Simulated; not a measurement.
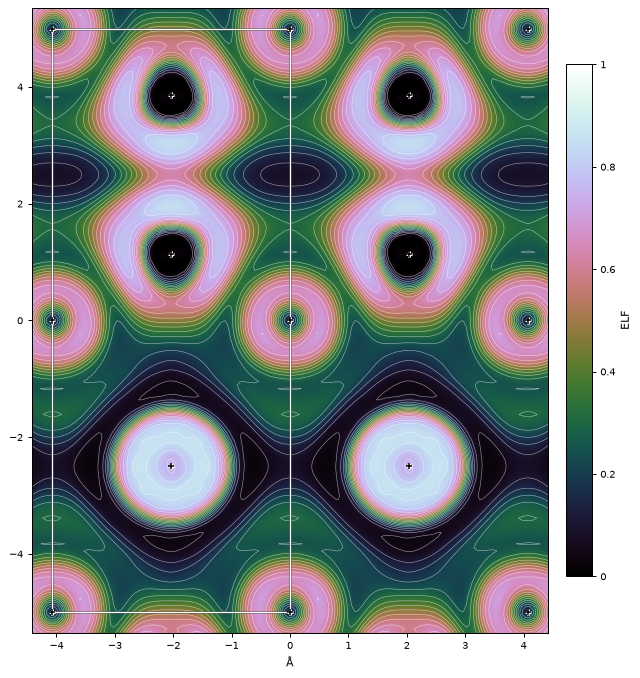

The ELF on a plane through atoms (crosses mark nuclei in the plane).

Level of theory: Kohn-Sham DFT of a periodic cell, PBE, built-in PAW.

Candidates:
A. CaP$_{2}$Ru$_{2}$, a = 4.07 Å, b = 4.07 Å, c = 9.99 Å, α = 90.00°, β = 90.00°, γ = 90.00°. Space group I4/mmm; a structure from a database of computed crystals, not necessarily the ambient phase.
B. LiB, a = 4.04 Å, b = 4.04 Å, c = 3.12 Å, α = 90.00°, β = 90.00°, γ = 120.00°. Space group P6₃/mmc; a structure from a database of computed crystals, not necessarily the ambient phase.
C. HfN, a = 3.11 Å, b = 3.11 Å, c = 5.38 Å, α = 90.00°, β = 90.00°, γ = 120.00°. Space group P6₃/mmc; a structure from a database of computed crystals, not necessarily the ambient phase; computed pressure about 12 GPa in this cell.

Q: Which candidate gave the map?

A: Candidate A: CaP$_{2}$Ru$_{2}$ on the (100) plane of the conventional cell, which holds Ru, Ca and P. P–Ru (2.34 Å): the ELF peaks at about 0.75 in the valence shell of P, 0.8 Å from its nucleus, and is about 0.40 at the midpoint. Ca–Ru (3.22 Å): the ELF is about 0.20 at the midpoint (no localised pair shows between them).

Cost: 3 timed runs behind this (PBE single point; inputs of 4 to 5 atoms) took 1.4 to 10 s of wall time each, on 2 threads of Intel Xeon at 2.7 GHz. Launch command: `dft run input.yaml --threads 2 --pin off --max-ram 5120MiB --backend cpu --events-out ev --progress --plain --runs-dir out`. The hosts were shared, so the times are rough. The program was a development build.
